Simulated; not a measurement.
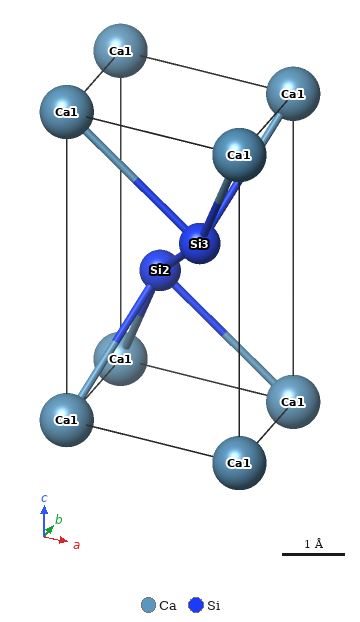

The input geometry (ball-and-stick view of the cell of the calculation, seen slightly off an axis; atoms are numbered from 1 in the order of the input).

Single-point calculation of CaSi2 (charge +12) (part 1 of 2)

CaSi2 (P-3m1, 3 atoms in the cell, total charge +12), computed with DFT PBE, scalar-relativistic, plane waves, PAW, no spin polarisation.

The structure derives from an entry of the Crystallography Open Database. The run did not end well. It belongs to a series of runs on one base structure; here: input drawn at random. Figures and captions count atoms from 1; the log counts them from 0 in places.

**Input**
```yaml
crystal:
  lattice:
    - [3.8500009506, 0.0, 0.0]
    - [-1.9250004753, 3.3341986279, 0.0]
    - [0.0, 0.0, 5.2]
  atoms:
    - { symbol: Ca, position: [0.0, 0.0, 0.0] }
    - { symbol: Si, position: [0.3333333333, 0.6666666667, 0.4] }
    - { symbol: Si, position: [0.6666666667, 0.3333333333, 0.6] }
total_charge: 12
basis:
  ecutwfc: 420
kpoints:
  mp_grid: { grid: [6, 6, 4] }
hamiltonian:
  xc: pbe
scf:
  occupations: { method: tetrahedron_uncorrected }
  max_iter: 91
output:
  forces: true
  stress: true
  eigenvalues: true
```

Machine: 1 thread of an x86-64 CPU, shared host.

Launch command:
```bash
dft run input.yaml --threads 1 --pin off --max-ram 1331MiB --backend cpu --events-out ev --progress --plain --runs-dir out
```

**Log**
```
Engine: dft, x86_64-unknown-linux-gnu
Pseudopotentials: kind: paw
Pseudopotential: Ca, paw, valence charge 10, recommended cutoff 420 eV (normal), Ca.paw
Pseudopotential: Si, paw, valence charge 4, recommended cutoff 420 eV (normal), Si.paw
Functional definition: PBE
  parameter kappa = 0.804
  parameter beta = 0.06672455060314922
  exchange = pbe_x(kappa = kappa, mu = beta*pi^2/3)
  correlation = pbe_c(beta = beta)
Crystal: 3 atoms, lattice volume = 66.751 Å³
Basis set: ecut = 420 eV, 1301 PW (Γ), exchange–correlation on 54×54×72 points (8 copies of the dense FFT grid, shifted against one another)
Bands: 7, of which v1, the nominal top of the filled ones, is band 3 counted from 1 (2 counted from 0)
Symmetry: 12 space group operations
Space group: P-3m1 (ITA 164), of the structure as read, at distance tolerance 4.1e-5 Å
k-points: 24 of 144
Non-local potential: Ca, projectors of the file, l = 0: 3, l = 1: 2, l = 2: 2
Non-local potential: Si, projectors of the file, l = 0: 2, l = 1: 2, l = 2: 2
PAW form: soft (Blöchl's): semilocal exchange-correlation on the pseudo side does not see the compensation charge
PAW one-centre angular grid: Ca, 110 points (default); XC on 64 Gauss nodes
PAW one-centre angular grid: Si, 110 points (default); XC on 64 Gauss nodes
Initial density: superposition of atomic densities (neutral atoms scaled as one to the charged cell's electrons: chi_scale 0, normalization atom), corrected by the library's trained network
Initial wavefunctions: pseudopotential atomic-orbital guess
Functional: x = pbe(κ = 0.804, μ = 0.2195149727645171), c = pbe(β = 0.06672455060314922)
SCF iter   1: F=—  HF=-3185.039157 eV  |F-HF|=—  |Δ(HF+E_count)|=         —  Δρ=4.17e-1  dr2=1.34e2  ethr=1.77e-3  ⟨swp⟩=10.8  Hψ=2799  notcnv=0
preconditioner: auto → none  [insulator: Δε(μ)=0.087 eV  Ē_g=23.647 eV  n_scr=2 (ndim 8)  ℏωp=9.1 eV  f_vac=0.000  ε∞_Penn≈1.1]
SCF iter   2: F=—  HF=-3105.892291 eV  |F-HF|=—  |Δ(HF+E_count)|=    7.91e1  Δρ=1.87e-1  dr2=2.65e1  ethr=1.77e-3  ⟨swp⟩=4.1  Hψ=786  notcnv=0  defer=3
SCF iter   3: F=—  HF=-3089.404815 eV  |F-HF|=—  |Δ(HF+E_count)|=    1.65e1  Δρ=1.73e-1  dr2=7.37e0  ethr=1.77e-3  ⟨swp⟩=12.2  Hψ=1821  notcnv=0  defer=6
SCF iter   4: F=—  HF=-3087.484878 eV  |F-HF|=—  |Δ(HF+E_count)|=    1.92e0  Δρ=5.77e-2  dr2=8.99e-1  ethr=1.77e-3  ⟨swp⟩=4.0  Hψ=723  notcnv=0  defer=1
SCF iter   5: F=—  HF=-3087.216214 eV  |F-HF|=—  |Δ(HF+E_count)|=   2.69e-1  Δρ=1.25e-1  dr2=3.99e0  ethr=1.77e-3  ⟨swp⟩=2.3  Hψ=363  notcnv=0  defer=3  recentre
SCF iter   6: F=—  HF=-3087.526013 eV  |F-HF|=—  |Δ(HF+E_count)|=   3.10e-1  Δρ=5.64e-2  dr2=7.59e-1  ethr=1.77e-3  ⟨swp⟩=3.1  Hψ=476  notcnv=0  defer=3
SCF iter   7: F=—  HF=-3087.311016 eV  |F-HF|=—  |Δ(HF+E_count)|=   2.15e-1  Δρ=4.16e-2  dr2=4.15e-1  ethr=1.77e-3  ⟨swp⟩=2.8  Hψ=319  notcnv=0  defer=3
SCF iter   8: F=—  HF=-3087.254633 eV  |F-HF|=—  |Δ(HF+E_count)|=   5.64e-2  Δρ=1.27e-1  dr2=3.97e0  ethr=1.77e-3  ⟨swp⟩=1.8  Hψ=326  notcnv=0  defer=4  recentre
SCF iter   9: F=—  HF=-3087.165730 eV  |F-HF|=—  |Δ(HF+E_count)|=   8.89e-2  Δρ=8.19e-3  dr2=1.60e-2  ethr=1.77e-3  ⟨swp⟩=1.1  Hψ=175  notcnv=0  defer=3
SCF iter  10: F=—  HF=-3087.306536 eV  |F-HF|=—  |Δ(HF+E_count)|=   1.41e-1  Δρ=1.28e-1  dr2=4.05e0  ethr=2.67e-4  ⟨swp⟩=1.1  Hψ=167  notcnv=0  defer=3  recentre
SCF iter  11: F=—  HF=-3087.273462 eV  |F-HF|=—  |Δ(HF+E_count)|=   3.31e-2  Δρ=1.28e-1  dr2=3.99e0  ethr=2.67e-4  ⟨swp⟩=1.0  Hψ=165  notcnv=0  defer=3
SCF iter  12: F=—  HF=-3087.264970 eV  |F-HF|=—  |Δ(HF+E_count)|=   8.49e-3  Δρ=1.27e-1  dr2=3.97e0  ethr=2.67e-4  ⟨swp⟩=1.0  Hψ=166  notcnv=0  defer=3
SCF iter  13: F=—  HF=-3087.287553 eV  |F-HF|=—  |Δ(HF+E_count)|=   2.26e-2  Δρ=3.95e-2  dr2=3.84e-1  ethr=2.67e-4  ⟨swp⟩=2.0  Hψ=273  notcnv=0  defer=3
SCF iter  14: F=—  HF=-3087.235267 eV  |F-HF|=—  |Δ(HF+E_count)|=   5.23e-2  Δρ=3.49e-2  dr2=3.00e-1  ethr=2.67e-4  ⟨swp⟩=1.1  Hψ=362  notcnv=0  defer=3
SCF iter  15: F=—  HF=-3087.170066 eV  |F-HF|=—  |Δ(HF+E_count)|=   6.52e-2  Δρ=2.83e-2  dr2=1.96e-1  ethr=2.67e-4  ⟨swp⟩=2.0  Hψ=234  notcnv=0  defer=3
SCF iter  16: F=—  HF=-3087.304195 eV  |F-HF|=—  |Δ(HF+E_count)|=   1.34e-1  Δρ=1.28e-1  dr2=4.05e0  ethr=2.67e-4  ⟨swp⟩=1.6  Hψ=189  notcnv=0  defer=3  recentre
SCF iter  17: F=—  HF=-3087.343469 eV  |F-HF|=—  |Δ(HF+E_count)|=   3.93e-2  Δρ=1.29e-1  dr2=4.10e0  ethr=2.67e-4  ⟨swp⟩=1.1  Hψ=192  notcnv=0  defer=3
SCF iter  18: F=—  HF=-3087.339564 eV  |F-HF|=—  |Δ(HF+E_count)|=   3.91e-3  Δρ=1.29e-1  dr2=4.10e0  ethr=2.67e-4  ⟨swp⟩=1.1  Hψ=167  notcnv=0  defer=3
SCF iter  19: F=—  HF=-3087.325500 eV  |F-HF|=—  |Δ(HF+E_count)|=   1.41e-2  Δρ=1.29e-1  dr2=4.07e0  ethr=2.67e-4  ⟨swp⟩=1.8  Hψ=198  notcnv=0  defer=3
SCF iter  20: F=—  HF=-3087.314353 eV  |F-HF|=—  |Δ(HF+E_count)|=   1.11e-2  Δρ=1.29e-1  dr2=4.06e0  ethr=2.67e-4  ⟨swp⟩=1.0  Hψ=165  notcnv=0  defer=3
SCF iter  21: F=—  HF=-3087.277143 eV  |F-HF|=—  |Δ(HF+E_count)|=   3.72e-2  Δρ=3.85e-2  dr2=3.66e-1  ethr=2.67e-4  ⟨swp⟩=2.0  Hψ=269  notcnv=0  defer=3
SCF iter  22: F=—  HF=-3087.211324 eV  |F-HF|=—  |Δ(HF+E_count)|=   6.58e-2  Δρ=3.27e-2  dr2=2.62e-1  ethr=2.67e-4  ⟨swp⟩=1.6  Hψ=377  notcnv=0  defer=3
SCF iter  23: F=—  HF=-3087.171525 eV  |F-HF|=—  |Δ(HF+E_count)|=   3.98e-2  Δρ=2.84e-2  dr2=1.98e-1  ethr=2.67e-4  ⟨swp⟩=1.1  Hψ=168  notcnv=0  defer=3
SCF iter  24: F=—  HF=-3087.432358 eV  |F-HF|=—  |Δ(HF+E_count)|=   2.61e-1  Δρ=1.31e-1  dr2=4.24e0  ethr=2.67e-4  ⟨swp⟩=2.0  Hψ=231  notcnv=0  defer=3  recentre
SCF iter  25: F=—  HF=-3087.380413 eV  |F-HF|=—  |Δ(HF+E_count)|=   5.19e-2  Δρ=1.30e-1  dr2=4.16e0  ethr=2.67e-4  ⟨swp⟩=1.2  Hψ=194  notcnv=0  defer=3
SCF iter  26: F=—  HF=-3087.368501 eV  |F-HF|=—  |Δ(HF+E_count)|=   1.19e-2  Δρ=1.30e-1  dr2=4.14e0  ethr=2.67e-4  ⟨swp⟩=1.1  Hψ=168  notcnv=0  defer=3
SCF iter  27: F=—  HF=-3087.359059 eV  |F-HF|=—  |Δ(HF+E_count)|=   9.44e-3  Δρ=1.30e-1  dr2=4.13e0  ethr=2.67e-4  ⟨swp⟩=1.1  Hψ=167  notcnv=0  defer=3
SCF iter  28: F=—  HF=-3087.341147 eV  |F-HF|=—  |Δ(HF+E_count)|=   1.79e-2  Δρ=1.29e-1  dr2=4.10e0  ethr=2.67e-4  ⟨swp⟩=1.0  Hψ=166  notcnv=0  defer=3
SCF iter  29: F=—  HF=-3087.314314 eV  |F-HF|=—  |Δ(HF+E_count)|=   2.68e-2  Δρ=4.15e-2  dr2=4.25e-1  ethr=2.67e-4  ⟨swp⟩=2.0  Hψ=284  notcnv=0  defer=3
SCF iter  30: F=—  HF=-3087.185357 eV  |F-HF|=—  |Δ(HF+E_count)|=   1.29e-1  Δρ=3.00e-2  dr2=2.21e-1  ethr=2.67e-4  ⟨swp⟩=2.6  Hψ=431  notcnv=0  defer=3
SCF iter  31: F=—  HF=-3087.233893 eV  |F-HF|=—  |Δ(HF+E_count)|=   4.85e-2  Δρ=1.27e-1  dr2=3.94e0  ethr=2.67e-4  ⟨swp⟩=1.6  Hψ=180  notcnv=0  defer=3  recentre
SCF iter  32: F=—  HF=-3087.215671 eV  |F-HF|=—  |Δ(HF+E_count)|=   1.82e-2  Δρ=1.26e-1  dr2=3.90e0  ethr=2.67e-4  ⟨swp⟩=1.1  Hψ=168  notcnv=0  defer=3
SCF iter  33: F=—  HF=-3087.211710 eV  |F-HF|=—  |Δ(HF+E_count)|=   3.96e-3  Δρ=1.26e-1  dr2=3.89e0  ethr=2.67e-4  ⟨swp⟩=1.3  Hψ=172  notcnv=0  defer=3
SCF iter  34: F=—  HF=-3087.202971 eV  |F-HF|=—  |Δ(HF+E_count)|=   8.74e-3  Δρ=1.26e-1  dr2=3.88e0  ethr=2.67e-4  ⟨swp⟩=1.4  Hψ=176  notcnv=0  defer=3
SCF iter  35: F=—  HF=-3087.184415 eV  |F-HF|=—  |Δ(HF+E_count)|=   1.86e-2  Δρ=1.25e-1  dr2=3.85e0  ethr=2.67e-4  ⟨swp⟩=2.0  Hψ=231  notcnv=0  defer=3
SCF iter  36: F=—  HF=-3087.324212 eV  |F-HF|=—  |Δ(HF+E_count)|=   1.40e-1  Δρ=4.23e-2  dr2=4.41e-1  ethr=2.67e-4  ⟨swp⟩=2.0  Hψ=329  notcnv=0  defer=3
SCF iter  37: F=—  HF=-3087.238756 eV  |F-HF|=—  |Δ(HF+E_count)|=   8.55e-2  Δρ=3.52e-2  dr2=3.06e-1  ethr=2.67e-4  ⟨swp⟩=1.6  Hψ=379  notcnv=0  defer=3
SCF iter  38: F=—  HF=-3087.216529 eV  |F-HF|=—  |Δ(HF+E_count)|=   2.22e-2  Δρ=1.26e-1  dr2=3.90e0  ethr=2.67e-4  ⟨swp⟩=2.0  Hψ=228  notcnv=0  defer=3  recentre
SCF iter  39: F=—  HF=-3087.187706 eV  |F-HF|=—  |Δ(HF+E_count)|=   2.88e-2  Δρ=1.25e-1  dr2=3.86e0  ethr=2.67e-4  ⟨swp⟩=1.2  Hψ=169  notcnv=0  defer=3
SCF iter  40: F=—  HF=-3087.167741 eV  |F-HF|=—  |Δ(HF+E_count)|=   2.00e-2  Δρ=2.58e-2  dr2=1.64e-1  ethr=2.67e-4  ⟨swp⟩=1.2  Hψ=169  notcnv=0  defer=3
SCF iter  41: F=—  HF=-3087.222365 eV  |F-HF|=—  |Δ(HF+E_count)|=   5.46e-2  Δρ=3.37e-2  dr2=2.80e-1  ethr=2.67e-4  ⟨swp⟩=2.5  Hψ=223  notcnv=0  defer=3
SCF iter  42: F=—  HF=-3087.190299 eV  |F-HF|=—  |Δ(HF+E_count)|=   3.21e-2  Δρ=3.05e-2  dr2=2.29e-1  ethr=2.67e-4  ⟨swp⟩=1.0  Hψ=285  notcnv=0  defer=3
SCF iter  43: F=—  HF=-3087.298650 eV  |F-HF|=—  |Δ(HF+E_count)|=   1.08e-1  Δρ=1.28e-1  dr2=4.03e0  ethr=2.67e-4  ⟨swp⟩=2.2  Hψ=238  notcnv=0  defer=6  recentre
SCF iter  44: F=—  HF=-3087.289249 eV  |F-HF|=—  |Δ(HF+E_count)|=   9.40e-3  Δρ=1.28e-1  dr2=4.01e0  ethr=2.67e-4  ⟨swp⟩=1.0  Hψ=166  notcnv=0  defer=3
SCF iter  45: F=—  HF=-3087.286047 eV  |F-HF|=—  |Δ(HF+E_count)|=   3.20e-3  Δρ=1.28e-1  dr2=4.01e0  ethr=2.67e-4  ⟨swp⟩=1.1  Hψ=167  notcnv=0  defer=3
SCF iter  46: F=—  HF=-3087.282678 eV  |F-HF|=—  |Δ(HF+E_count)|=   3.37e-3  Δρ=1.28e-1  dr2=4.01e0  ethr=2.67e-4  ⟨swp⟩=1.7  Hψ=201  notcnv=0  defer=3
SCF iter  47: F=—  HF=-3087.276687 eV  |F-HF|=—  |Δ(HF+E_count)|=   5.99e-3  Δρ=1.28e-1  dr2=4.00e0  ethr=2.67e-4  ⟨swp⟩=1.0  Hψ=165  notcnv=0  defer=3
SCF iter  48: F=—  HF=-3087.193719 eV  |F-HF|=—  |Δ(HF+E_count)|=   8.30e-2  Δρ=3.09e-2  dr2=2.35e-1  ethr=2.67e-4  ⟨swp⟩=2.1  Hψ=264  notcnv=0  defer=6
SCF iter  49: F=—  HF=-3087.169144 eV  |F-HF|=—  |Δ(HF+E_count)|=   2.46e-2  Δρ=2.79e-2  dr2=1.91e-1  ethr=2.67e-4  ⟨swp⟩=1.3  Hψ=173  notcnv=0  defer=3
SCF iter  50: F=—  HF=-3087.293961 eV  |F-HF|=—  |Δ(HF+E_count)|=   1.25e-1  Δρ=1.28e-1  dr2=4.03e0  ethr=2.67e-4  ⟨swp⟩=1.5  Hψ=181  notcnv=0  defer=3  recentre
SCF iter  51: F=—  HF=-3087.296899 eV  |F-HF|=—  |Δ(HF+E_count)|=   2.94e-3  Δρ=1.28e-1  dr2=4.03e0  ethr=2.67e-4  ⟨swp⟩=1.1  Hψ=191  notcnv=0  defer=3
SCF iter  52: F=—  HF=-3087.283293 eV  |F-HF|=—  |Δ(HF+E_count)|=   1.36e-2  Δρ=1.28e-1  dr2=4.02e0  ethr=2.67e-4  ⟨swp⟩=1.2  Hψ=169  notcnv=0  defer=3
SCF iter  53: F=—  HF=-3087.194007 eV  |F-HF|=—  |Δ(HF+E_count)|=   8.93e-2  Δρ=3.09e-2  dr2=2.35e-1  ethr=2.67e-4  ⟨swp⟩=2.1  Hψ=258  notcnv=0  defer=6
SCF iter  54: F=—  HF=-3087.186705 eV  |F-HF|=—  |Δ(HF+E_count)|=   7.30e-3  Δρ=1.25e-1  dr2=3.86e0  ethr=2.67e-4  ⟨swp⟩=1.5  Hψ=177  notcnv=0  defer=3  recentre
SCF iter  55: F=—  HF=-3087.195260 eV  |F-HF|=—  |Δ(HF+E_count)|=   8.56e-3  Δρ=1.26e-1  dr2=3.87e0  ethr=2.67e-4  ⟨swp⟩=1.0  Hψ=189  notcnv=0  defer=3
SCF iter  56: F=—  HF=-3087.192719 eV  |F-HF|=—  |Δ(HF+E_count)|=   2.54e-3  Δρ=1.26e-1  dr2=3.87e0  ethr=2.67e-4  ⟨swp⟩=1.1  Hψ=167  notcnv=0  defer=3
SCF iter  57: F=—  HF=-3087.167167 eV  |F-HF|=—  |Δ(HF+E_count)|=   2.56e-2  Δρ=2.40e-2  dr2=1.42e-1  ethr=2.67e-4  ⟨swp⟩=1.2  Hψ=169  notcnv=0  defer=3
```

Time and hardware: the PBE single point behind this (3 atoms in its input) lasted 11 s of wall time on one thread (processor not recorded). The program was a development build.
